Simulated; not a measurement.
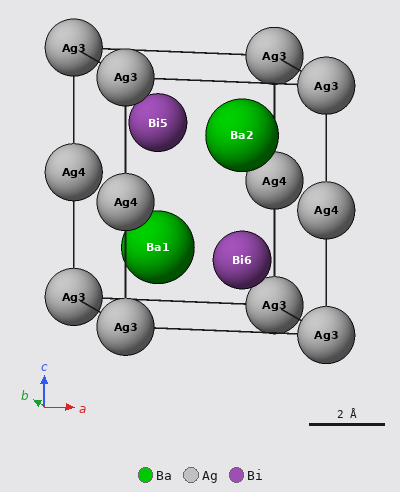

The structure as given in the input (spheres-only view of the cell of the calculation, seen slightly off an axis; atoms are numbered from 1 in the order of the input).

# What a change does: geometry relaxation on BaAgBi

System: BaAgBi (P6₃/mmc, 6 atoms in the cell).
Method of run 1: DFT PBE, scalar-relativistic, plane waves, PAW, no spin polarisation.

The structure derives from an entry of the Crystallography Open Database. Text and figures count atoms from 1; the logs count them from 0 in places.

Input file, run 1:
```yaml
crystal:
  lattice:
    - [5.6301193107, 0.0, 0.0]
    - [-2.8150596554, 4.8758263493, 0.0]
    - [0.0, 0.0, 6.8120062494]
  atoms:
    - { symbol: Ba, position: [0.3333333333, 0.6666666667, 0.25] }
    - { symbol: Ba, position: [0.6666666667, 0.3333333333, 0.75] }
    - { symbol: Ag, position: [0.0, 0.0, 0.0] }
    - { symbol: Ag, position: [0.0, 0.0, 0.5] }
    - { symbol: Bi, position: [0.3333333333, 0.6666666667, 0.75] }
    - { symbol: Bi, position: [0.6666666667, 0.3333333333, 0.25] }
basis:
  ecutwfc: 420
kpoints:
  mp_grid: { grid: [9, 9, 6] }
hamiltonian:
  xc: pbe
scf:
  occupations: { method: gaussian, width: 0.1 }
output:
  forces: true
  stress: true
  eigenvalues: true
relax:
  adjacent_minimum: "off"
  f_tol: 0.01
  max_steps: 30
  cell: { stress_tol: 0.1, fix: [volume] }
```

Launched with:
```bash
dft run input.yaml --threads 1 --pin off --max-ram 2560MiB --backend cpu --events-out ev --progress --plain --runs-dir out
```

Hardware: 1 thread of Arm Neoverse V2, 24 GiB of memory available, shared host.

Output, shortened to warnings, some set-up lines, iterations and results (run 1):
```
Basis set: ecut = 420 eV, 3659 PW (Γ), exchange–correlation on 80×80×96 points (8 copies of the dense FFT grid, shifted against one another)
Symmetry: 24 space group operations
k-points: 48 of 486
Initial density: superposition of atomic densities (neutral atoms: chi_scale 0, normalization atom), corrected by the library's trained network
[...]
SCF iter   1: F=—  HF=-51874.973318 eV  |F-HF|=—  |Δ(HF+E_count)|=         —  Δρ=1.09e-3  dr2=2.28e-3  ethr=1.77e-3  ⟨swp⟩=9.8  Hψ=11420  notcnv=0  defer=5
SCF iter   2: F=—  HF=-51874.975277 eV  |F-HF|=—  |Δ(HF+E_count)|=   1.96e-3  Δρ=7.10e-4  dr2=1.16e-3  ethr=2.59e-6  ⟨swp⟩=3.1  Hψ=5527  notcnv=0  defer=7
SCF iter   3: F=—  HF=-51874.975556 eV  |F-HF|=—  |Δ(HF+E_count)|=   2.79e-4  Δρ=3.51e-4  dr2=2.37e-4  ethr=1.31e-6  ⟨swp⟩=2.0  Hψ=4226  notcnv=0  defer=7
SCF iter   4: F=—  HF=-51874.975621 eV  |F-HF|=—  |Δ(HF+E_count)|=   6.50e-5  Δρ=7.10e-5  dr2=1.00e-5  ethr=2.69e-7  ⟨swp⟩=2.0  Hψ=4372  notcnv=0  defer=7
SCF iter   5: F=—  HF=-51874.975712 eV  |F-HF|=—  |Δ(HF+E_count)|=   9.06e-5  Δρ=3.67e-5  dr2=3.06e-6  ethr=1.14e-8  ⟨swp⟩=2.0  Hψ=4467  notcnv=0  defer=7
[... 5 lines ...]
SCF iter   3: F=—  HF=-51874.975711 eV  |F-HF|=—  |Δ(HF+E_count)|=   3.33e-9  Δρ=1.01e-6  dr2=1.79e-9  ethr=3.62e-11  ⟨swp⟩=2.0  Hψ=3875  notcnv=0
SCF iter   4: F=—  HF=-51874.975711 eV  |F-HF|=—  |Δ(HF+E_count)|=  9.46e-11  Δρ=4.58e-7  dr2=3.34e-10  ethr=2.04e-12  ⟨swp⟩=2.0  Hψ=4349  notcnv=0
SCF iter   5: F=-51874.975711 eV  HF=-51874.975711 eV  |F-HF|=7.28e-12  |Δ(HF+E_count)|=    0.00e0  Δρ=9.06e-8  dr2=2.19e-11  ethr=1.00e-12  ⟨swp⟩=7.8  Hψ=11927  notcnv=0
SCF 2 converged in 5 iterations: F = -51874.975711 eV  dr2 = 2.19e-11
relax step   2: F+E_penalty+E_count = -51874.97571121 eV  Δ(F+E_penalty+E_count) = -1.654e-8 eV  max|allowed force component| = 3.778e-17 eV/Å  Δτ_max = 0.0000 Å  P = +3.483 …
basis re-selected at this cell: Δ(F+E_penalty+E_count) = -1.654e-8 eV, ΔP = -0.000 GPa vs the last step (what re-selecting the basis moved, of the pressure what is left beyond the Pulay correction that the steps carried, after the strain that the cell walked since its last selection, with what the …
SCF converged after 5 iterations
Free energy (F): -51874.975711 eV
Harris-Foulkes:  -51874.975711 eV  (|F-HF|=7.28e-12)
Internal energy: -51874.971899 eV  (E = F + TS)
E sigma→0 (E₀):  -51874.973805 eV
Entropy (-TS):   -0.003812 eV (-0.635 meV/atom)
Fermi energy:    10.514242 eV
--- Per-component energies (eV) ---
  E_band       = -936.492684
  E_kinetic    = 2005.515577
  E_local      = -9935.849634  (includes V_loc(G=0)·N_el)
  E_nonlocal   = 1393.714082
  E_hartree    = 4051.259874
  E_xc         = -1008.463708
  E_vxc        = -1029.783547  (∫ρ·V_xc dr)
  E_paw        = -39586.142932  (= ΣΔE_a)
  E_vpaw       = -1472.608910  (= ΣTr[D̂ρ^β])
  E_aug_tail   = -0.000253  (compensation charges beyond the density's cutoff)
  E_ewald      = -8795.004904
  E_smearing   = -0.003812  (= −TS)
  E_closure    = 0.000000  (closes the sum)
  Σ components = -51874.975711   (vs F -51874.975711, Δ=0.00e0)
--- Forces (eV/Å), atoms counted from 1 ---
  atom   1  Ba    -0.00000000    -0.00000000     0.00000000
  atom   2  Ba     0.00000000     0.00000000    -0.00000000
  atom   3  Ag    -0.00000000     0.00000000    -0.00000000
  atom   4  Ag    -0.00000000    -0.00000000     0.00000000
  atom   5  Bi    -0.00000000     0.00000000     0.00000000
  atom   6  Bi     0.00000000    -0.00000000    -0.00000000
  max |Σ_I F_I| component: 1.85e-17 eV/Å
--- Stress (GPa, compression-positive) ---
        3.445715       0.000000       0.000000
        0.000000       3.445715      -0.000000
        0.000000      -0.000000       3.559039
  P = ⅓ Tr σ = 3.4835 GPa (34.835 kbar)
--- Relaxed structure (1 steps of the walk, 1 accepted, 1 SCFs on fresh bases) ---
  F+E_penalty+E_count = -51874.97571121 eV   max|allowed force component| = 3.778e-17 eV/Å   (the final SCF, on the basis selected at the relaxed cell)
  cell:  # Å, volume = 186.9997 Å³
    - [5.630119310640225, 2.886755532234576e-11, 0.0]
    - [-2.8150596553451126, 4.875826349337332, 0.0]
    - [0.0, 0.0, 6.8120062494]
  atoms:
[...]
```

For run 2 the input was changed thus:
```diff
-  mp_grid: { grid: [9, 9, 6] }
+  mp_grid: { grid: [9, 8, 7] }
+  max_iter: 100
```

What does this change do to the results?

The free energy of run 2 is 0.03 meV per atom higher, which comes mainly from the change of mesh; a solver setting shouldn't move a converged energy. The SCF takes 12 iterations over all geometry steps against 11. The irreducible k-points go from 48 to 148. On the same kind of shared host run 2 took about 3 times as long.

Output, shortened to warnings, some set-up lines, iterations and results (run 2):
```
Warning: crystal.symmetry: narrowed to the stabiliser of the k-point mesh — unitary ops 24 → 4; excluded 20 operations that carry a point of the 9×8×7 mesh (shift [0, 0, 0]) off the mesh (the run samples exactly the mesh kpoints.mp_grid names, as under crystal.symmetry.detect: false, and its converged state has the mesh's symmetry, not the crystal's; ε∞, the Born charges and the force constants …
Basis set: ecut = 420 eV, 3659 PW (Γ), exchange–correlation on 80×80×96 points (8 copies of the dense FFT grid, shifted against one another)
Symmetry: 4 space group operations
k-points: 148 of 504
Initial density: superposition of atomic densities (neutral atoms: chi_scale 0, normalization atom), corrected by the library's trained network
[...]
SCF iter   1: F=—  HF=-51874.973289 eV  |F-HF|=—  |Δ(HF+E_count)|=         —  Δρ=1.08e-3  dr2=2.25e-3  ethr=1.77e-3  ⟨swp⟩=9.7  Hψ=35334  notcnv=0  defer=11
SCF iter   2: F=—  HF=-51874.975137 eV  |F-HF|=—  |Δ(HF+E_count)|=   1.85e-3  Δρ=7.42e-4  dr2=1.41e-3  ethr=2.56e-6  ⟨swp⟩=3.1  Hψ=16755  notcnv=0  defer=14
SCF iter   3: F=—  HF=-51874.975417 eV  |F-HF|=—  |Δ(HF+E_count)|=   2.80e-4  Δρ=3.63e-4  dr2=4.24e-4  ethr=1.60e-6  ⟨swp⟩=2.0  Hψ=12479  notcnv=0  defer=14
SCF iter   4: F=—  HF=-51874.975431 eV  |F-HF|=—  |Δ(HF+E_count)|=   1.36e-5  Δρ=9.02e-5  dr2=2.44e-5  ethr=4.81e-7  ⟨swp⟩=2.0  Hψ=11921  notcnv=0  defer=14
SCF iter   5: F=—  HF=-51874.975555 eV  |F-HF|=—  |Δ(HF+E_count)|=   1.24e-4  Δρ=3.12e-5  dr2=4.43e-6  ethr=2.77e-8  ⟨swp⟩=2.3  Hψ=13678  notcnv=0  defer=14
[... 6 lines ...]
SCF iter   3: F=—  HF=-51874.975555 eV  |F-HF|=—  |Δ(HF+E_count)|=   3.14e-9  Δρ=7.06e-7  dr2=2.83e-9  ethr=1.68e-11  ⟨swp⟩=2.0  Hψ=11209  notcnv=0
SCF iter   4: F=—  HF=-51874.975555 eV  |F-HF|=—  |Δ(HF+E_count)|=  6.11e-10  Δρ=2.71e-7  dr2=3.05e-10  ethr=3.22e-12  ⟨swp⟩=2.0  Hψ=12348  notcnv=0
SCF iter   5: F=-51874.975555 eV  HF=-51874.975555 eV  |F-HF|=0.00e0  |Δ(HF+E_count)|=  8.73e-11  Δρ=1.19e-7  dr2=2.73e-11  ethr=1.00e-12  ⟨swp⟩=7.3  Hψ=35753  notcnv=0
SCF 2 converged in 5 iterations: F = -51874.975555 eV  dr2 = 2.73e-11
relax step   2: F+E_penalty+E_count = -51874.97555454 eV  Δ(F+E_penalty+E_count) = -1.772e-8 eV  max|allowed force component| = 2.987e-3 eV/Å  Δτ_max = 0.0000 Å  P = +3.489 …
basis re-selected at this cell: Δ(F+E_penalty+E_count) = -1.772e-8 eV, ΔP = +0.000 GPa vs the last step (what re-selecting the basis moved, of the pressure what is left beyond the Pulay correction that the steps carried, after the strain that the cell walked since its last selection, with what the …
SCF converged after 5 iterations
Free energy (F): -51874.975555 eV
Harris-Foulkes:  -51874.975555 eV  (|F-HF|=0.00e0)
Internal energy: -51874.971392 eV  (E = F + TS)
E sigma→0 (E₀):  -51874.973473 eV
Entropy (-TS):   -0.004162 eV (-0.694 meV/atom)
Fermi energy:    10.510294 eV
--- Per-component energies (eV) ---
  E_band       = -936.481804
  E_kinetic    = 2005.521972
  E_local      = -9935.857324  (includes V_loc(G=0)·N_el)
  E_nonlocal   = 1393.706089
  E_hartree    = 4051.267344
  E_xc         = -1008.471434
  E_vxc        = -1029.792923  (∫ρ·V_xc dr)
  E_paw        = -39586.132882  (= ΣΔE_a)
  E_vpaw       = -1472.594346  (= ΣTr[D̂ρ^β])
  E_aug_tail   = -0.000253  (compensation charges beyond the density's cutoff)
  E_ewald      = -8795.004904
  E_smearing   = -0.004162  (= −TS)
  E_closure    = 0.000000  (closes the sum)
  Σ components = -51874.975555   (vs F -51874.975555, Δ=0.00e0)
--- Forces (eV/Å), atoms counted from 1 ---
  atom   1  Ba    -0.00001890    -0.00065061     0.00000000
  atom   2  Ba     0.00001890     0.00065061    -0.00000000
  atom   3  Ag     0.00000000     0.00000000    -0.00000000
  atom   4  Ag     0.00000000     0.00000000     0.00000000
  atom   5  Bi     0.00007472    -0.00298682     0.00000000
  atom   6  Bi    -0.00007472     0.00298682    -0.00000000
  max |Σ_I F_I| component: 8.20e-29 eV/Å
--- Stress (GPa, compression-positive) ---
        3.464079      -0.002760      -0.000000
       -0.002760       3.468948      -0.000000
       -0.000000      -0.000000       3.532541
  P = ⅓ Tr σ = 3.4885 GPa (34.885 kbar)
--- Relaxed structure (1 steps of the walk, 1 accepted, 1 SCFs on fresh bases) ---
  F+E_penalty+E_count = -51874.97555454 eV   max|allowed force component| = 2.987e-3 eV/Å   (the final SCF, on the basis selected at the relaxed cell)
  cell:  # Å, volume = 186.9997 Å³
    - [5.630119310640225, 2.886755532234576e-11, 0.0]
    - [-2.8150596553451126, 4.875826349337332, 0.0]
    - [0.0, 0.0, 6.8120062494]
  atoms:
[...]
```

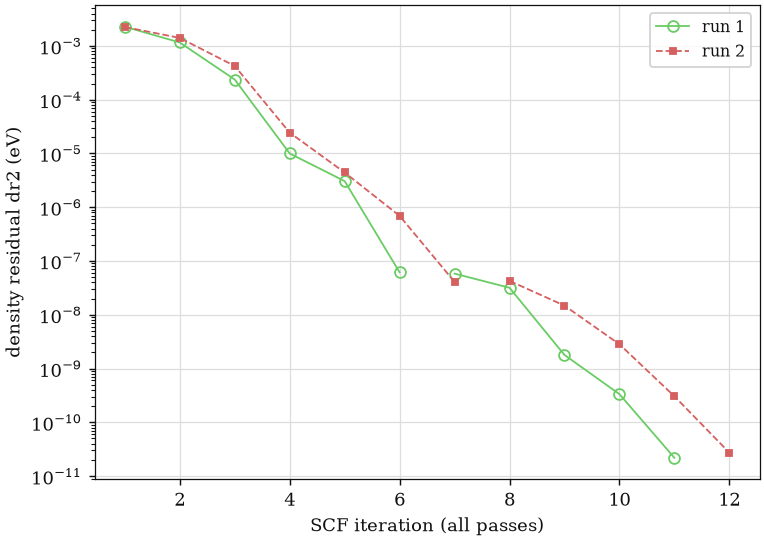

Convergence of the two runs: density residual dr2 against the SCF iteration. A break in a curve parts two SCF passes. Run 1 takes 11 iterations in all, and run 2 takes 12.

The two runs side by side:

| quantity | run 1 | run 2 |
| --- | --- | --- |
| outcome | converged | converged |
| free energy per atom (eV) | −8645.8293 | −8645.8293 |
| energy per atom, smearing taken to zero (eV) | −8645.8290 | −8645.8289 |
| gap on the mesh (eV) | 0.00 | 0.00 |
| pressure (GPa) | 3.48 | 3.49 |
| largest force (eV/Å) | 0.000 | 0.003 |
| SCF iterations | 11 | 12 |
| irreducible k-points | 48 | 148 |
| wall time (shared host) | 48 s | 2.4 min |

For run 1: Spin–orbit coupling is left out, which matters for Bi. For run 2: A setting was made wrong on purpose: a mesh that breaks the symmetry (`kpoints.mp_grid.grid`). It hardly changed the energy here: the run converged to that of the sound run within 1 meV per atom. Warnings: the k-point mesh lowers the symmetry that the run can use.
